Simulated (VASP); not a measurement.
**What a change does: single-point calculation on VClO**

System: VClO (6 atoms in the cell).
Method of run 1: Kohn-Sham DFT of a periodic cell, PBEsol, DFT+U, VASP PAW PBE potentials, recommended, spin-polarised (VASP 6.6.1).

The structure derives from an entry of the Crystallography Open Database. 

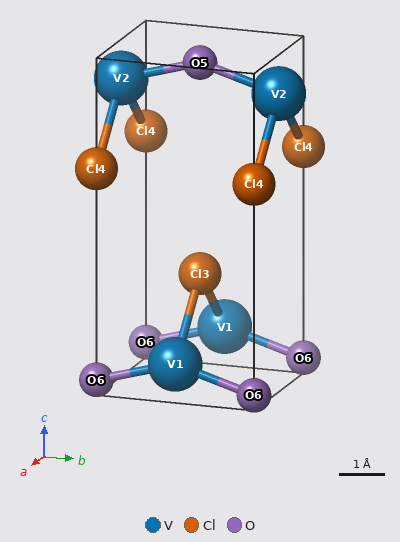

Figure 1. The input geometry (ball-and-stick view of the cell of the calculation, seen slightly off an axis; atoms are numbered from 1 in the order of the input). Near neighbours in the crystal (not all of them lie inside the picture): V has 2 Cl at 2.36 Å and 4 O at 1.97 to 2.08 Å; Cl has 2 V at 2.36 Å; O has 4 V at 1.97 to 2.08 Å.

## INCAR, run 1
```
  ALGO = Normal
  EDIFF = 1E-7
  ENCUT = 520
  GGA = PS
  ISIF = 2
  ISMEAR = 0
  ISPIN = 2
  LASPH = T
  LCHARG = T
  LDAU = T
  LDAUJ = 0 0 0
  LDAUL = 2 -1 -1
  LDAUPRINT = 1
  LDAUTYPE = 2
  LDAUU = 3 0 0
  LELF = T
  LMAXMIX = 4
  LORBIT = 11
  LREAL = F
  LVHAR = T
  LWAVE = F
  MAGMOM = 2 2 0 0 0 0
  NELM = 150
  PREC = Accurate
  SIGMA = 0.05
```

## KPOINTS, run 1
```
k-points
0
Gamma
  7 6 3
```

## POSCAR, run 1
```
VClO
1.0
    3.2999995500      0.0000000000      0.0000000000
    0.0000000000      3.7799994900      0.0000000000
    0.0000000000      0.0000000000      7.9099989300
V Cl O
2 2 2
Direct
    0.0000000000      0.5000000000      0.1148000000
    0.5000000000      0.0000000000      0.8852000000
    0.5000000000      0.5000000000      0.3279000000
    0.0000000000      0.0000000000      0.6721000000
    0.5000000000      0.5000000000      0.9542000000
    0.0000000000      0.0000000000      0.0458000000
```

Launched with:
```bash
cat potpaw_PBE.64/V_sv/POTCAR potpaw_PBE.64/Cl/POTCAR potpaw_PBE.64/O/POTCAR > POTCAR
mpirun -np 1 vasp_std > vasp.out
```

Hardware: 1 thread of Intel Xeon (Sapphire Rapids), 256 GiB of memory available, shared host.

## OSZICAR and lines of OUTCAR (run 1)
```
N       E                     dE             d eps       ncg     rms          rms(c)
DAV:   1     0.630176643322E+03    0.63018E+03   -0.28903E+04  4544   0.156E+03
DAV:   2     0.119765955923E+02   -0.61820E+03   -0.59749E+03  4748   0.463E+02
DAV:   3    -0.455422000130E+02   -0.57519E+02   -0.56761E+02  5160   0.139E+02
DAV:   4    -0.470430695050E+02   -0.15009E+01   -0.14717E+01  5257   0.211E+01
DAV:   5    -0.470718684573E+02   -0.28799E-01   -0.28772E-01  5016   0.299E+00    0.316E+01
DAV:   6    -0.405105006550E+02    0.65614E+01   -0.70402E+01  5054   0.580E+01    0.138E+01
DAV:   7    -0.403147096486E+02    0.19579E+00   -0.12777E+01  5324   0.297E+01    0.115E+01
DAV:   8    -0.406019348869E+02   -0.28723E+00   -0.28656E+00  5017   0.838E+00    0.499E+00
DAV:   9    -0.407252956328E+02   -0.12336E+00   -0.52822E-01  5445   0.562E+00    0.153E+00
DAV:  10    -0.407582803215E+02   -0.32985E-01   -0.69015E-02  5080   0.201E+00    0.101E+00
DAV:  11    -0.407707722481E+02   -0.12492E-01   -0.15747E-02  5097   0.817E-01    0.409E-01
DAV:  12    -0.407742699574E+02   -0.34977E-02   -0.29944E-03  5041   0.417E-01    0.185E-01
DAV:  13    -0.407746221599E+02   -0.35220E-03   -0.60018E-04  5162   0.234E-01    0.892E-02
DAV:  14    -0.407747541790E+02   -0.13202E-03   -0.17902E-04  5529   0.897E-02    0.431E-02
DAV:  15    -0.407747687618E+02   -0.14583E-04   -0.37474E-05  4838   0.338E-02    0.199E-02
DAV:  16    -0.407747707968E+02   -0.20350E-05   -0.12497E-05  5104   0.183E-02    0.810E-03
DAV:  17    -0.407747712902E+02   -0.49340E-06   -0.71353E-07  4234   0.657E-03    0.438E-03
DAV:  18    -0.407747714029E+02   -0.11268E-06   -0.46896E-07  4305   0.501E-03    0.149E-03
DAV:  19    -0.407747713973E+02    0.56571E-08   -0.82796E-08  2519   0.230E-03
   1 F= -.40774771E+02 E0= -.40774771E+02  d E =-.468393E-30  mag=     4.0000
[... from OUTCAR:]
  free energy    TOTEN  =       -40.77477140 eV
  energy without entropy =      -40.77477140  energy(sigma->0) =      -40.77477140
 E-fermi :   4.0665     XC(G=0):  -9.9380     alpha+bet :-10.4359
  free  energy   TOTEN  =       -40.7747713973 eV
  energy  without entropy=      -40.7747713973  energy(sigma->0) =      -40.77477140
```

The input of run 2 differs as follows (lines with − go, lines with + come):
```diff
-  MAGMOM = 2 2 0 0 0 0
+  MAGMOM = 2 -2 0 0 0 0
```

What does this change do to the results?

With the same functional and potentials, run 2 lies 4.3 meV per atom higher. The gap on the mesh goes from 1.21 to 1.26 eV. The net moment of the cell goes from 4.00 to 0.00 μB. The SCF takes 18 iterations against 19. On the same kind of shared host run 2 took about 0.69 times as long.

## OSZICAR and lines of OUTCAR (run 2)
```
N       E                     dE             d eps       ncg     rms          rms(c)
DAV:   1     0.642930604860E+03    0.64293E+03   -0.29144E+04  4256   0.166E+03
DAV:   2     0.243708134417E+02   -0.61856E+03   -0.60404E+03  4427   0.488E+02
DAV:   3    -0.450134953388E+02   -0.69384E+02   -0.68568E+02  5372   0.151E+02
DAV:   4    -0.470797981812E+02   -0.20663E+01   -0.20518E+01  4746   0.254E+01
DAV:   5    -0.471153548099E+02   -0.35557E-01   -0.35502E-01  4752   0.369E+00    0.320E+01
DAV:   6    -0.406803646676E+02    0.64350E+01   -0.89996E+01  4973   0.632E+01    0.146E+01
DAV:   7    -0.405550785896E+02    0.12529E+00   -0.12673E+01  5361   0.296E+01    0.107E+01
DAV:   8    -0.406492841992E+02   -0.94206E-01   -0.11047E+00  4742   0.775E+00    0.379E+00
DAV:   9    -0.407406491353E+02   -0.91365E-01   -0.35541E-01  4880   0.429E+00    0.104E+00
DAV:  10    -0.407460600310E+02   -0.54109E-02   -0.35100E-02  4664   0.150E+00    0.620E-01
DAV:  11    -0.407480979358E+02   -0.20379E-02   -0.51603E-03  5060   0.485E-01    0.297E-01
DAV:  12    -0.407486583878E+02   -0.56045E-03   -0.11460E-03  4713   0.307E-01    0.132E-01
DAV:  13    -0.407487082273E+02   -0.49840E-04   -0.18868E-04  5113   0.117E-01    0.591E-02
DAV:  14    -0.407487373468E+02   -0.29120E-04   -0.87618E-05  5126   0.606E-02    0.252E-02
DAV:  15    -0.407487473381E+02   -0.99912E-05   -0.14778E-05  4674   0.254E-02    0.136E-02
DAV:  16    -0.407487498514E+02   -0.25134E-05   -0.50835E-06  4731   0.125E-02    0.392E-03
DAV:  17    -0.407487500623E+02   -0.21083E-06   -0.42416E-07  4009   0.411E-03    0.180E-03
DAV:  18    -0.407487500944E+02   -0.32167E-07   -0.97935E-08  2775   0.230E-03
   1 F= -.40748750E+02 E0= -.40748750E+02  d E =-.605731E-34  mag=    -0.0000
[... from OUTCAR:]
  free energy    TOTEN  =       -40.74875009 eV
  energy without entropy =      -40.74875009  energy(sigma->0) =      -40.74875009
 E-fermi :   4.1183     XC(G=0):  -9.9379     alpha+bet :-10.4359
  free  energy   TOTEN  =       -40.7487500944 eV
  energy  without entropy=      -40.7487500944  energy(sigma->0) =      -40.74875009
```

## The two runs side by side

| quantity | run 1 | run 2 |
| --- | --- | --- |
| outcome | converged | converged |
| free energy per atom (eV) | −6.7958 | −6.7915 |
| gap on the mesh (eV) | 1.21 | 1.26 |
| net moment of the cell (μB) | 4.00 | 0.00 |
| pressure (GPa) | 2.69 | 2.72 |
| largest force (eV/Å) | 0.210 | 0.200 |
| SCF iterations | 19 | 18 |
| irreducible k-points | 32 | 32 |
| plane waves at Γ | 2688 | 2688 |

Time and hardware: of two timed runs behind this (PBEsol+U single point; inputs of 6 atoms), the shorter needed 3.2 min of wall time and the longer 4.6 min, on one MPI rank of Intel Xeon Platinum 8488C (Sapphire Rapids). The machines were shared, so the times are rough.
